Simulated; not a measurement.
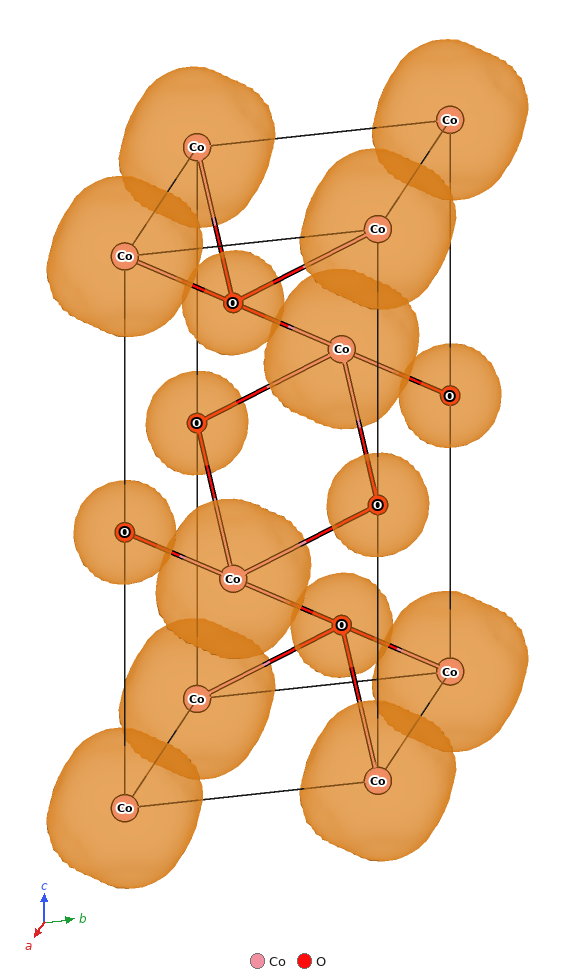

The picture shows: CoO. Isosurface of the spin density at +0.1 e/Å³ (orange), seen at an oblique angle. Sticks mark near contacts.

Space group R-3m (the run itself found C2/m); changed on purpose from its base cell (band edges of the strained film's bulk); spin-polarised.

Computed with DFT PBEsol, scalar-relativistic, plane waves, PAW.

In a PAW calculation such maps are meaningful between the atoms, not at the nuclei.

Where is the spin, and how is it ordered?

Answer. The largest spin moments sit on Co: +2.3 μB (×3) in one cell of 6 atoms, with smaller moments on other sites: O (up to +0.27 μB): parallel main moments (a ferromagnetic arrangement) in this solution. The cell of the calculation (2 atoms) carries 2.7 μB of net spin moment.

Cost: a run of the PBEsol single point behind this (2 atoms in its input) took 17 s of wall time on 2 threads of Arm Neoverse V2, with a peak memory of 0.55 GiB. The host was shared, and the program was a development build.
